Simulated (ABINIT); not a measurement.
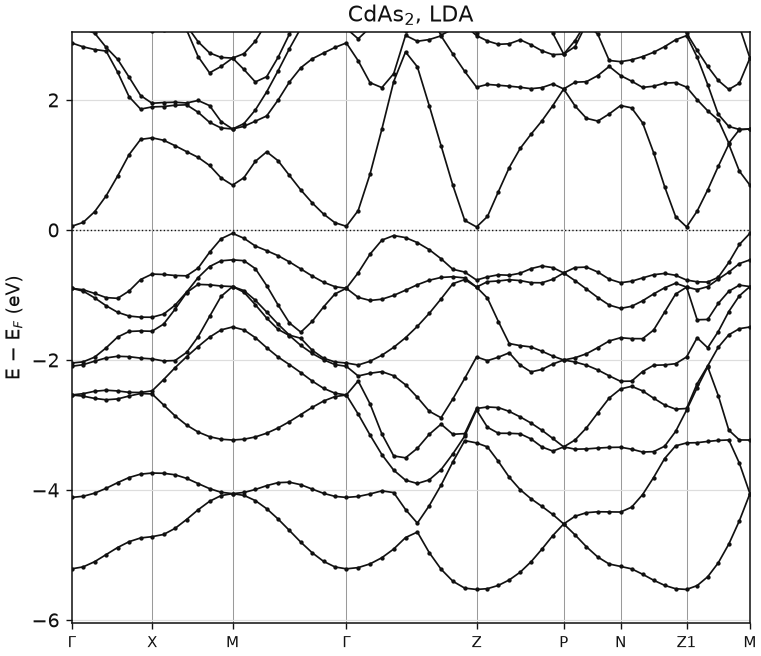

Band structure. Energies are counted from the Fermi level, put mid-gap where there is a gap. The path runs straight from each named point to the next.

Calculation on CdAs₂, space group I4_122 (No. 98), 6 atoms in the primitive cell; a = 8.038 Å, c = 4.726 Å (tetragonal axes).

ABINIT 10.8.3 (patched build); LDA, JTH PAW LDA v2.0, no spin polarisation, no spin-orbit coupling, 7×7×7 k mesh, 599 eV cutoff, Fermi-Dirac smearing of 0.05 eV.

> What does the band structure say about the gap?

A semiconductor. The gap along this path is 0.10 eV and indirect, from the valence-band top at M to the conduction-band bottom at Z; the smallest direct gap is 0.74 eV, at M. It is not wide against the smearing used. At Γ the lowest conduction band lies only 0.01 eV higher.

> What are the direct gaps at Z, Γ and N?

The direct gaps are 0.82 eV at Z, 0.95 eV at Γ and 2.73 eV at N.

Spin-orbit coupling is left out, which matters for As. LDA, GGA and most meta-GGA functionals understate gaps. The cell is at −3 GPa in this functional. The cell is a database's computed one. In reduced coordinates of the cell that was run, X is (0, 0, 0.5), M is (−0.5, 0.5, 0.5), Z is (0.336, 0.336, −0.336), P is (0.25, 0.25, 0.25), N is (0, 0.5, 0) and Z1 is (−0.336, 0.664, 0.336).

Time and hardware: the LDA band structure behind this (6 atoms in its input) took 14 min (wall time) on 4 MPI ranks of Arm Neoverse V1. Command: `mpirun --bind-to none -np 4 abinit run.abi > log 2>&1`. The host was shared with other jobs.
